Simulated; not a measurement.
A series of calculations on YTl

**1. One mode**

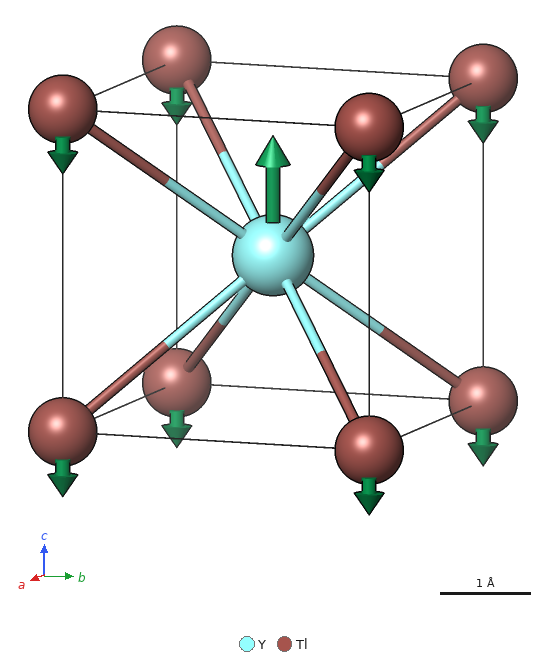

One vibrational mode of solid YTl at 0.98 times its rest volume at the zone centre. Displacements are drawn as green arrows; their common scale and sign are arbitrary. The picture is a ball-and-stick view of the cell of the calculation, seen slightly off an axis.

The calculation used an electronic-structure code, DFT LDA, scalar-relativistic, plane waves, PAW.

Input
```yaml
crystal:
  lattice:
    - [3.671524458, 0.0, 0.0]
    - [0.0, 3.671524458, 0.0]
    - [0.0, 0.0, 3.671524458]
  atoms:
    - { symbol: "Y", position: [0.5, 0.5, 0.5] }
    - { symbol: Tl, position: [0.0, 0.0, 0.0] }
basis:
  ecutwfc: 420
kpoints:
  mp_grid: { grid: [12, 12, 12] }
hamiltonian:
  xc: lda
scf:
  occupations: { method: fermi_dirac, width: 0.15 }
output:
  eigenvalues: true
phonons:
  method: dfpt
  eigenvectors: true
```

Launched with:
```bash
dft run input.yaml --threads 1 --pin off --max-ram 3072MiB --backend cpu --events-out ev --progress --plain --runs-dir out
```

The frequencies depend somewhat on the k-mesh and the smearing.

### What mode is this, and where does it lie in the spectrum?

This is the T₁u mode (triply degenerate; one member of the set is drawn) at 112 cm⁻¹, the only optical level, infrared-active by symmetry. The Y sublattice moves against the Tl sublattice, along c; the kinetic energy is shared as Y 70 %, Tl 30 %. The crystal is a metal, so free carriers screen the infrared response.

**2. Softest mode**

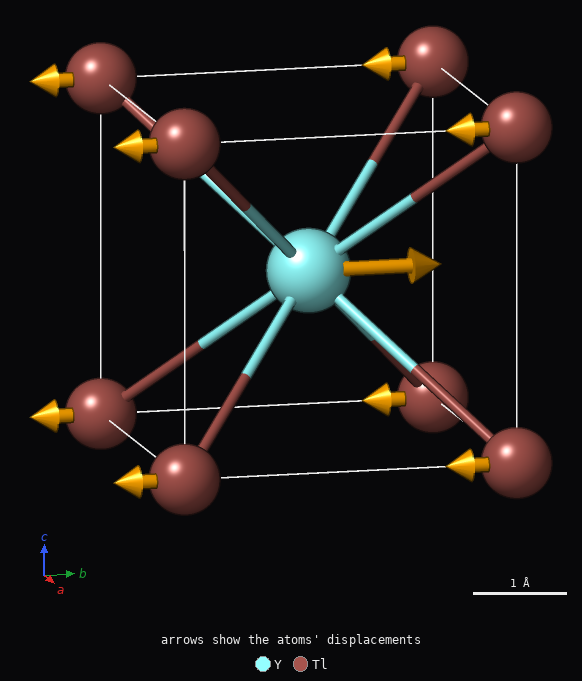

The lowest optical mode of crystalline YTl, space group Pm-3m (No. 221), at the zone centre. The orange arrows are the displacements of the atoms (eigenvector over the root of the mass), of arbitrary overall length and sign. The picture is a ball-and-stick view of the cell of the calculation, seen slightly off an axis.

Theory: DFT LDA, scalar-relativistic, plane waves, PAW. (plane-wave cutoff 420 eV; k-point mesh 12 × 12 × 12; occupations fermi dirac; smearing width 0.15 eV; no spin polarisation)

The frequencies depend somewhat on the k-mesh and the smearing.

**Is the structure stable against all modes at this point?**

Yes: this softest mode has a real frequency, and so have all others here. That speaks for this wave vector alone: the rest of the zone wasn't checked in this run. This is the T₁u mode (triply degenerate; one member of the set is drawn) at 13.3 meV, the only optical level, infrared-active by symmetry. The Y sublattice moves against the Tl sublattice, along b; the kinetic energy is shared as Y 70 %, Tl 30 %. The crystal is a metal, so free carriers screen the infrared response.

**3. Softest mode**

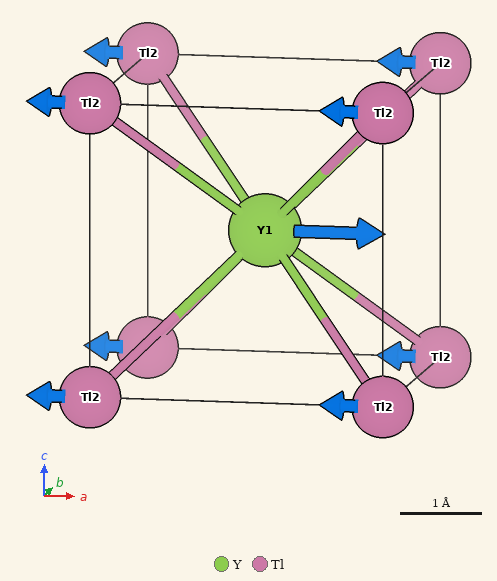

The lowest optical mode of crystalline YTl at 1.02 times its rest volume, space group Pm-3m (No. 221), at the zone centre. The blue arrows are the displacements of the atoms (eigenvector over the root of the mass), of arbitrary overall length and sign. The picture is a ball-and-stick view of the cell of the calculation, seen slightly off an axis.

These are results of DFT LDA, scalar-relativistic, plane waves, PAW, not measurements.

Input file:
```yaml
crystal:
  lattice:
    - [3.7208125469, 0.0, 0.0]
    - [0.0, 3.7208125469, 0.0]
    - [0.0, 0.0, 3.7208125469]
  atoms:
    - { symbol: "Y", position: [0.5, 0.5, 0.5] }
    - { symbol: Tl, position: [0.0, 0.0, 0.0] }
basis:
  ecutwfc: 420
kpoints:
  mp_grid: { grid: [12, 12, 12] }
hamiltonian:
  xc: lda
scf:
  occupations: { method: fermi_dirac, width: 0.15 }
output:
  eigenvalues: true
phonons:
  method: dfpt
  eigenvectors: true
```

Command:
```bash
dft run input.yaml --threads 1 --pin off --max-ram 3072MiB --backend cpu --events-out ev --progress --plain --runs-dir out
```

The frequencies depend somewhat on the k-mesh and the smearing.

Q: Is this crystal at a minimum with respect to the drawn distortion?

A: Yes: this softest mode has a real frequency, and so have all others here. That speaks for this wave vector alone: the rest of the zone wasn't checked in this run. This is the T₁u mode (triply degenerate; one member of the set is drawn) at 103 cm⁻¹, the only optical level, infrared-active by symmetry. The Y sublattice moves against the Tl sublattice, along a; the kinetic energy is shared as Y 70 %, Tl 30 %. The crystal is a metal, so free carriers screen the infrared response.

Cost: 3 timed runs behind this (LDA phonon) took 34 to 45 s of wall time each, on one thread of Arm Neoverse V1 or Arm Neoverse V2. The hosts were shared, so the times are rough. The program was a development build.
